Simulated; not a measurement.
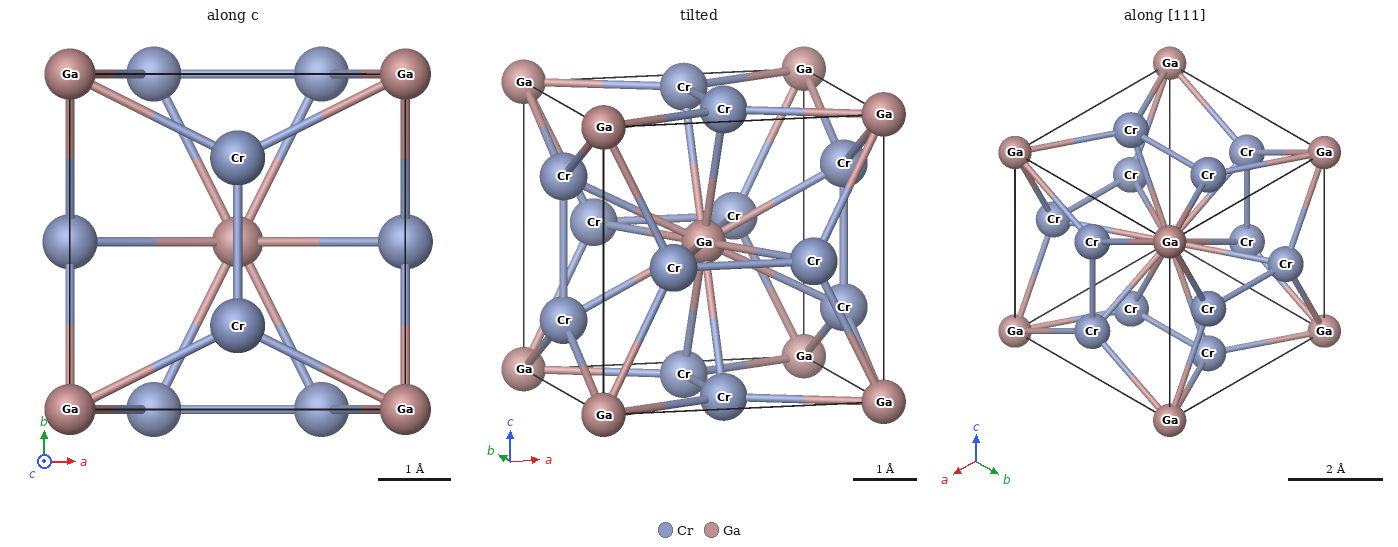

View along the c axis, slightly off an axis and along [111], drawn as a ball-and-stick model. Thin lines show the conventional unit cell, with boundary atoms drawn in all their periodic places.

What ratio of elements does the structure have?

Cr3Ga. The cell holds 6 Cr, 2 Ga, counting shared atoms by their share.

What are the crystal system and the lattice centring?

Primitive cubic.

Name the space group.

Pm-3n (No. 223), with Cr on 6c and Ga on 2a.

Which prototype does it follow?

Cr₃Si (A15) type.

What is drawn is a structure as deposited in the Crystallography Open Database, scaled to 100.7 % of the listed volume; it hasn't been relaxed. An electronic-structure calculation with the program was run on it.

At this level of theory the cell isn't at rest (stretched, at -8 GPa), so its distances can differ from those at equilibrium, the more so the softer the solid.

The run behind this (8 atoms in its input) took 40 s on 4 threads (processor not recorded). The program was a development build.
